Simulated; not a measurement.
# Single-point calculation of ZrSiO4 (part 2 of 2)

ZrSiO4 (I4₁/amd, 36 atoms in the cell); DFT PBE, scalar-relativistic, plane waves, PAW, no spin polarisation; cutoff 420 eV, 2×2×2 k-mesh, Gaussian smearing of 0.02 eV. The structure derives from a Materials Project entry. It belongs to a series of runs on one base structure; here: the perfect crystal in a cell of 36 atoms.

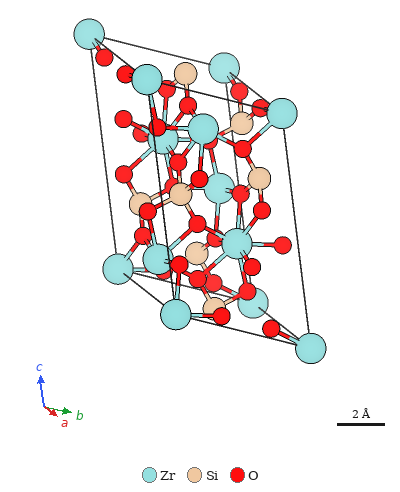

*The input geometry (ball-and-stick view of the cell of the calculation, seen slightly off an axis). An atom can appear more than once, as a periodic image.*

## Log, continued
```
--- Forces (eV/Å), atoms counted from 1 ---
  atom   1  Zr     0.00000000     0.00000000     0.00000000
  atom   2  Zr     0.00000000     0.00000000    -0.00000000
  atom   3  Zr     0.00000000     0.00000000     0.00000000
  atom   4  Zr    -0.00000000    -0.00000000     0.00000000
  atom   5  Zr    -0.00000000    -0.00000000     0.00000000
  atom   6  Zr    -0.00000000    -0.00000000     0.00000000
  atom   7  Si     0.00000000     0.00000000    -0.00000000
  atom   8  Si     0.00000000     0.00000000     0.00000000
  atom   9  Si     0.00000000     0.00000000    -0.00000000
  atom  10  Si    -0.00000000    -0.00000000    -0.00000000
  atom  11  Si    -0.00000000    -0.00000000    -0.00000000
  atom  12  Si    -0.00000000    -0.00000000    -0.00000000
  atom  13  O     -0.00000000    -0.00370266     0.01738846
  atom  14  O     -0.00000000    -0.00370266     0.01738846
  atom  15  O     -0.00000000    -0.00370266     0.01738846
  atom  16  O      0.00370266     0.00000000     0.01738846
  atom  17  O      0.00370266     0.00000000     0.01738846
  atom  18  O      0.00370266     0.00000000     0.01738846
  atom  19  O     -0.00370266     0.00000000     0.01738846
  atom  20  O     -0.00370266     0.00000000     0.01738846
  atom  21  O     -0.00370266     0.00000000     0.01738846
  atom  22  O     -0.00000000     0.00370266     0.01738846
  atom  23  O     -0.00000000     0.00370266     0.01738846
  atom  24  O     -0.00000000     0.00370266     0.01738846
  atom  25  O     -0.00370266    -0.00000000    -0.01738846
  atom  26  O     -0.00370266    -0.00000000    -0.01738846
  atom  27  O     -0.00370266    -0.00000000    -0.01738846
  atom  28  O      0.00000000     0.00370266    -0.01738846
  atom  29  O      0.00000000     0.00370266    -0.01738846
  atom  30  O      0.00000000     0.00370266    -0.01738846
  atom  31  O      0.00000000    -0.00370266    -0.01738846
  atom  32  O      0.00000000    -0.00370266    -0.01738846
  atom  33  O      0.00000000    -0.00370266    -0.01738846
  atom  34  O      0.00370266    -0.00000000    -0.01738846
  atom  35  O      0.00370266    -0.00000000    -0.01738846
  atom  36  O      0.00370266    -0.00000000    -0.01738846
  max |Σ_I F_I| component: 1.17e-17 eV/Å
--- Stress (GPa, compression-positive) ---
       -0.020024       0.000000      -0.000000
        0.000000      -0.020024       0.000000
       -0.000000       0.000000      -0.002295
  P = ⅓ Tr σ = -0.0141 GPa (-0.141 kbar)
--- Band table (eV) ---
  k-point 0: bands = ["-40.0128", "-40.0066", "-40.0066", "-39.9944", "-39.9944", "-39.9883", "-18.2464", "-18.2464", "-18.2464", "-18.2464", "-18.2331", "-18.2331", "-18.1293", "-18.1293", "-18.1258", "-18.0997", "-18.0997", "-18.0870", "-17.9792", "-17.9792", "-17.9682", "-17.9682", "-17.9682", "-17.9682", "-11.1226", "-10.5367", "-10.5367", "-10.4135", "-10.4135", "-10.2765", "-9.9026", "-9.9026", "-9.4308", "-9.2876", "-9.2876", "-9.2504", "-8.8881", "-8.8881", "-8.8881", "-8.8881", "-8.8875", "-8.8875", "-8.7584", "-8.7584", "-8.7584", "-8.7584", "-8.7458", "-8.7458", "0.4201", "0.5456", "0.5456", "1.8493", "1.8493", "1.9530", "2.1070", "2.1499", "2.1499", "2.6217", "2.6217", "2.6995", "2.6995", "3.2523", "3.5267", "3.5267", "3.5267", "3.5267", "3.7584", "3.8495", "4.1246", "4.1246", "4.1246", "4.1246", "4.5791", "4.5791", "4.7004", "4.7114", "4.7114", "4.7717", "4.7717", "4.8512", "4.9566", "4.9566", "5.3420", "5.3420", "5.3518", "5.3518", "5.3518", "5.3518", "5.4659", "5.4659", "5.4659", "5.4659", "5.7139", "5.7139", "5.7570", "5.7570", "6.2027", "6.2027", "6.4089", "6.4089", "6.5940", "6.5940", "6.7295", "6.7295", "6.7295", "6.7295", "6.9202", "6.9202", "6.9841", "7.0747", "7.1709", "7.1709", "7.2012", "7.2012", "7.2032", "7.3121", "7.3121", "7.3121", "7.3121", "7.7330", "12.5305", "12.7363", "12.7363", "12.9265", "12.9772", "12.9772", "13.2353", "13.2353", "13.2750", "13.2750", "13.2750", "13.2750", "13.3495", "13.3495", "13.7673", "13.9020", "13.9678", "13.9678", "14.1122", "14.2787", "14.2787", "14.2847", "14.2847", "14.6205", "14.6322", "14.6322", "14.6322", "14.6322", "15.2167", "15.2167", "15.7746", "16.6392", "16.6392", "17.0998", "17.0998", "17.1690"]
  k-point 1: bands = ["-40.0111", "-40.0111", "-40.0005", "-40.0005", "-39.9899", "-39.9899", "-18.2516", "-18.2516", "-18.2372", "-18.2372", "-18.2372", "-18.2372", "-18.1331", "-18.1331", "-18.1088", "-18.1088", "-18.0935", "-18.0935", "-17.9758", "-17.9758", "-17.9758", "-17.9758", "-17.9642", "-17.9642", "-10.8242", "-10.8242", "-10.6677", "-10.6677", "-10.2805", "-10.2805", "-9.5724", "-9.5724", "-9.4478", "-9.4478", "-9.3909", "-9.3909", "-8.9015", "-8.9015", "-8.9015", "-8.9015", "-8.8407", "-8.8407", "-8.8026", "-8.8026", "-8.7400", "-8.7400", "-8.7400", "-8.7400", "0.8925", "0.8925", "0.9951", "0.9951", "1.0137", "1.0137", "2.4538", "2.4538", "2.8582", "2.8582", "2.8767", "2.8767", "3.0750", "3.0750", "3.0750", "3.0750", "3.0750", "3.0750", "4.1415", "4.1415", "4.1928", "4.1928", "4.5181", "4.5181", "4.5394", "4.5394", "4.5394", "4.5394", "4.7175", "4.7175", "4.9195", "4.9195", "4.9644", "4.9644", "5.1963", "5.1963", "5.2949", "5.2949", "5.2949", "5.2949", "5.5581", "5.5581", "5.5581", "5.5581", "5.9042", "5.9042", "6.0299", "6.0299", "6.1885", "6.1885", "6.2455", "6.2455", "6.4412", "6.4412", "6.6648", "6.6648", "6.7505", "6.7505", "6.8083", "6.8083", "6.8083", "6.8083", "6.9461", "6.9461", "6.9860", "6.9860", "7.4306", "7.4306", "7.4306", "7.4306", "7.6901", "7.6901", "12.5761", "12.5761", "13.0400", "13.0400", "13.0916", "13.0916", "13.1204", "13.1204", "13.1204", "13.1204", "13.3818", "13.3818", "13.4109", "13.4109", "13.6793", "13.6793", "13.8816", "13.8816", "14.2443", "14.2443", "14.6101", "14.6101", "14.6101", "14.6101", "14.7453", "14.7453", "14.9894", "14.9894", "15.1504", "15.1504", "15.1595", "15.1595", "17.0626", "17.0626", "17.1332", "17.1332"]
  k-point 2: bands = ["-40.0067", "-40.0067", "-40.0066", "-39.9944", "-39.9944", "-39.9944", "-18.2421", "-18.2421", "-18.2414", "-18.2103", "-18.1983", "-18.1983", "-18.1855", "-18.1855", "-18.1851", "-18.0364", "-18.0324", "-18.0324", "-18.0231", "-18.0231", "-18.0191", "-17.9724", "-17.9719", "-17.9719", "-10.7553", "-10.7553", "-10.3725", "-10.3480", "-10.3372", "-10.3372", "-9.6688", "-9.3964", "-9.3964", "-9.3954", "-9.2271", "-9.2271", "-9.1126", "-9.1126", "-9.1079", "-9.0390", "-9.0390", "-9.0197", "-8.8882", "-8.8599", "-8.8599", "-8.7812", "-8.7812", "-8.7585", "0.9234", "0.9234", "0.9622", "1.8182", "1.8448", "1.8448", "2.6556", "2.7718", "2.7718", "2.8402", "2.8864", "2.8864", "3.0532", "3.0532", "3.2584", "3.2584", "3.4185", "3.4185", "3.5951", "3.6057", "3.7473", "3.7784", "4.3300", "4.3300", "4.3321", "4.3321", "4.4701", "4.5920", "4.5920", "4.6566", "4.8208", "4.8208", "5.0292", "5.0309", "5.1411", "5.1411", "5.2736", "5.3249", "5.3249", "5.4269", "5.5072", "5.5242", "5.5242", "5.6966", "5.7933", "5.7933", "5.7994", "5.7994", "5.9365", "6.2010", "6.2010", "6.2244", "6.4948", "6.4949", "6.4949", "6.6113", "6.7157", "6.7157", "6.7801", "6.7983", "6.7983", "6.9047", "6.9047", "6.9349", "6.9457", "6.9457", "7.1457", "7.1457", "7.3846", "7.3846", "7.4965", "7.5341", "12.4976", "12.5504", "12.5504", "12.6933", "12.6933", "12.7221", "13.1407", "13.1407", "13.2731", "13.2731", "13.3783", "13.4501", "13.5865", "13.5865", "13.6611", "13.8575", "13.8575", "14.1094", "14.4419", "14.4453", "14.4453", "14.4745", "14.4745", "14.7847", "14.9259", "14.9259", "15.1629", "15.4125", "15.5935", "15.5935", "16.2150", "16.2150", "16.3453", "17.0162", "17.0162", "17.1697"]
  k-point 3: bands = ["-40.0005", "-40.0005", "-40.0005", "-40.0005", "-40.0005", "-40.0005", "-18.2293", "-18.2293", "-18.2293", "-18.2293", "-18.2200", "-18.2200", "-18.1158", "-18.1158", "-18.1118", "-18.1118", "-18.1118", "-18.1118", "-17.9920", "-17.9920", "-17.9920", "-17.9920", "-17.9919", "-17.9919", "-10.5027", "-10.5027", "-10.3058", "-10.3058", "-10.3058", "-10.3058", "-9.4170", "-9.4170", "-9.4170", "-9.4170", "-9.1209", "-9.1209", "-9.1154", "-9.1154", "-9.0665", "-9.0665", "-9.0665", "-9.0665", "-9.0646", "-9.0646", "-9.0424", "-9.0424", "-9.0424", "-9.0424", "1.7630", "1.7630", "1.8064", "1.8064", "1.8064", "1.8064", "2.9777", "2.9777", "2.9777", "2.9777", "3.0124", "3.0124", "3.1549", "3.1549", "3.3390", "3.3390", "3.3390", "3.3390", "3.4312", "3.4312", "3.6178", "3.6178", "3.6178", "3.6178", "4.3256", "4.3256", "4.3256", "4.3256", "4.4099", "4.4099", "5.0225", "5.0225", "5.0360", "5.0360", "5.0360", "5.0360", "5.2540", "5.2540", "5.2540", "5.2540", "5.2764", "5.2764", "5.8151", "5.8151", "5.8533", "5.8533", "5.8533", "5.8533", "6.1583", "6.1583", "6.1583", "6.1583", "6.4577", "6.4577", "6.5400", "6.5400", "6.5400", "6.5400", "6.7285", "6.7285", "6.7285", "6.7285", "6.7663", "6.7663", "6.8363", "6.8363", "7.1494", "7.1494", "7.2493", "7.2493", "7.2493", "7.2493", "12.3569", "12.3569", "12.3569", "12.3569", "12.3843", "12.3843", "13.3220", "13.3220", "13.3610", "13.3610", "13.4854", "13.4854", "13.4854", "13.4854", "13.7872", "13.7872", "13.7872", "13.7872", "14.6572", "14.6572", "14.7648", "14.7648", "14.7648", "14.7648", "15.8279", "15.8279", "15.8279", "15.8279", "15.9752", "15.9752", "16.2769", "16.2769", "16.6868", "16.6868", "16.6868", "16.6868"]
```

## Key numbers

| quantity | value |
| --- | --- |
| outcome | converged |
| space group (tolerance 0.01 Å) | I4₁/amd (141) |
| electrons treated | 240 |
| free energy | −42589.2741 eV |
| Fermi energy | 10.045 eV |
| gap on the k-point mesh | 4.62 eV |
| pressure | −0.01 GPa |
| largest force (length of the vector) | 0.018 eV/Å |
| hardware | 8 threads of Arm Neoverse V1, 24 GiB of memory available, shared host |
| wall time | 4 s (CPU time 26 s) |
| peak memory | 1.4 GiB |
